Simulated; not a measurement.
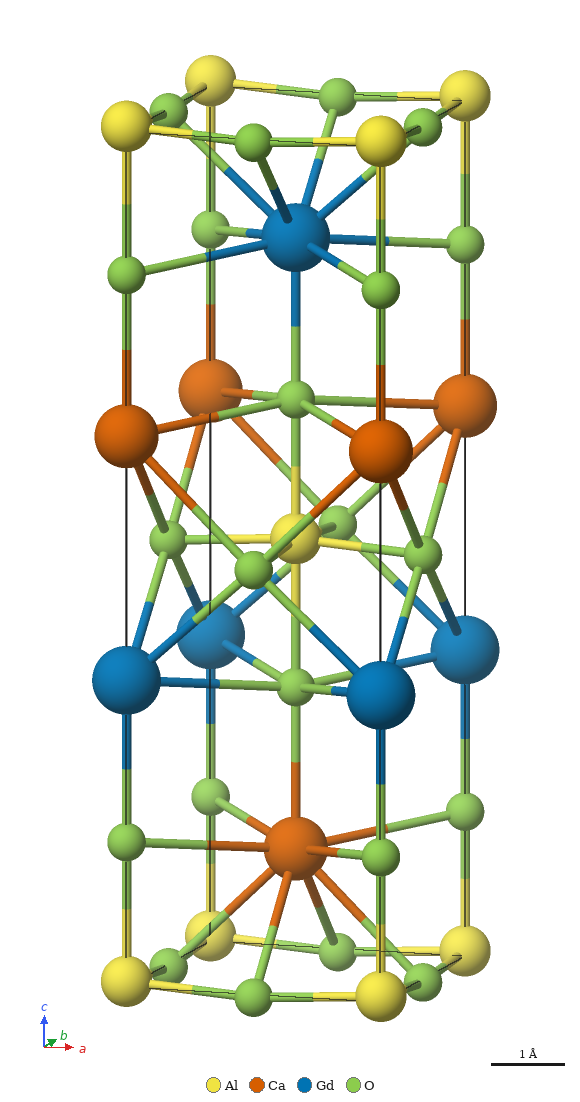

A ball-and-stick picture of a crystal structure, seen slightly off an axis. The parallelepiped is the conventional unit cell.

Cell dimensions are a = 3.691 Å, b = 3.691 Å, c = 11.971 Å, α = 90.00°, β = 90.00°, γ = 90.00°.

Bond cut-offs: Al–O up to 2.39 Å, Ca–O up to 3.15 Å, Gd–O up to 3.12 Å (cut-off distances).

> Determine the stoichiometry.

CaGdAlO4. The cell holds 2 Ca, 2 Gd, 2 Al, 8 O, counting shared atoms by their share.

> Give the crystal system and centring.

Body-centred tetragonal.

> Identify the space group.

I4mm (No. 107).

> What is the topology of the bonding, in broad terms?

The bonds build a three-dimensional framework.

Its origin is a structure listed in the Materials Project. Earlier steps of the study, as a rule a relaxation of our own, may have changed the cell and positions, so they can lie some per cent off the listed ones. The program was used for an electronic-structure calculation on it.

Cost: the run behind this (7 atoms in its input, 2 SCF iterations) took 9.2 s (wall time) on 8 threads of Arm Neoverse V2, with a peak memory of 0.65 GiB. The host was shared, and the program was a development build.
